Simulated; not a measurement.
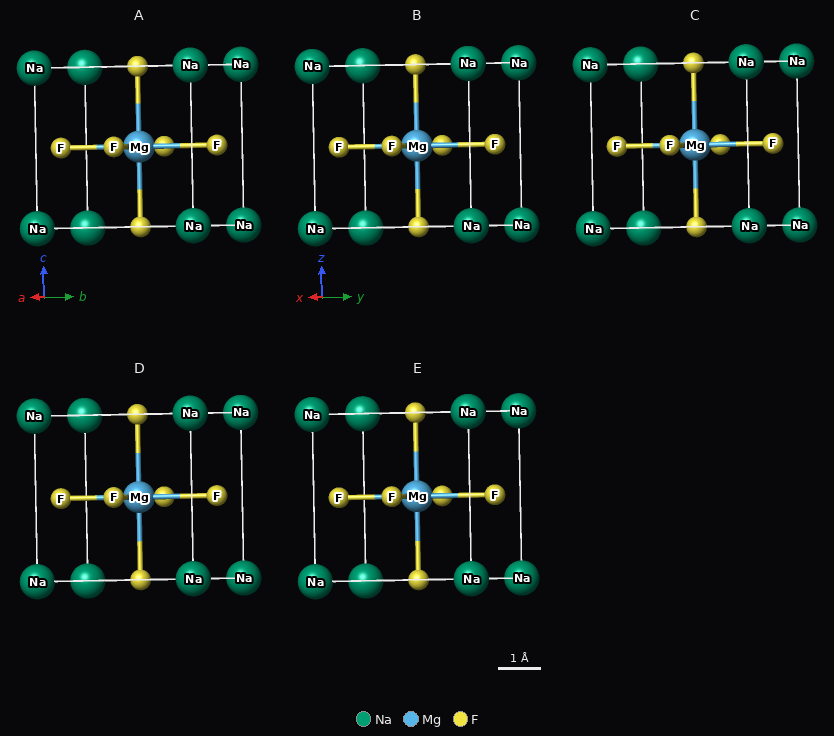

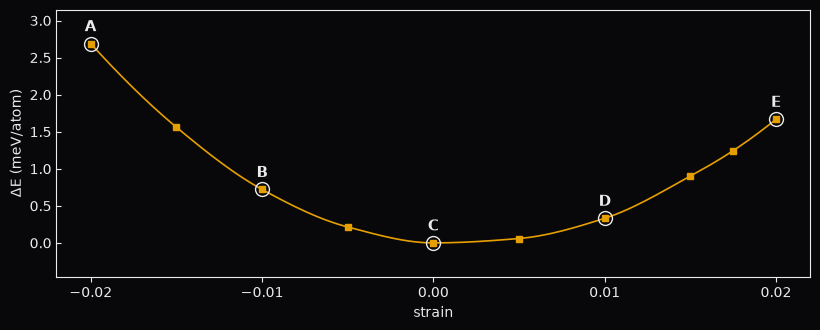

Energy scan for a crystal of NaMgF3 (Pm-3m), in which the cell is strained along z alone, with the atoms kept at their fractional coordinates. x, y and z are the Cartesian axes of the input. The lettered frames are marked on the plot. The picture is a ball-and-stick view of the cell of the calculation, seen along the a axis, with a slight tilt.

Computed with DFT PBE, scalar-relativistic, plane waves, PAW. Settings: plane-wave cutoff 420 eV; k-point mesh 6 × 6 × 6; occupations gaussian; smearing width 0.05 eV; no spin polarisation. Energies (free energies at the smearing named) are counted from the cell as listed in its source, which wasn't relaxed.

Question: Read off the main features of the energy profile.

Answer: The lowest computed point lies at the strain 0.00 (0.00 meV/atom). The end points stand at 2.69 meV/atom (−0.02) and 1.67 meV/atom (0.02). The curvature at zero strain, (1/V) d²E/dε², is about 140 GPa; it is C₃₃ with clamped ions. The distortion takes the space group from Pm-3m to P4/mmm. At the strain −0.02 the cell of the drawing goes c 3.951 → 3.872 Å.

Run times: 10 of the runs behind this (PBE single point; inputs of 5 atoms) took 1.6 to 2.9 s of wall time each (median 2.8 s), on one thread (processor not recorded). The program was a development build.
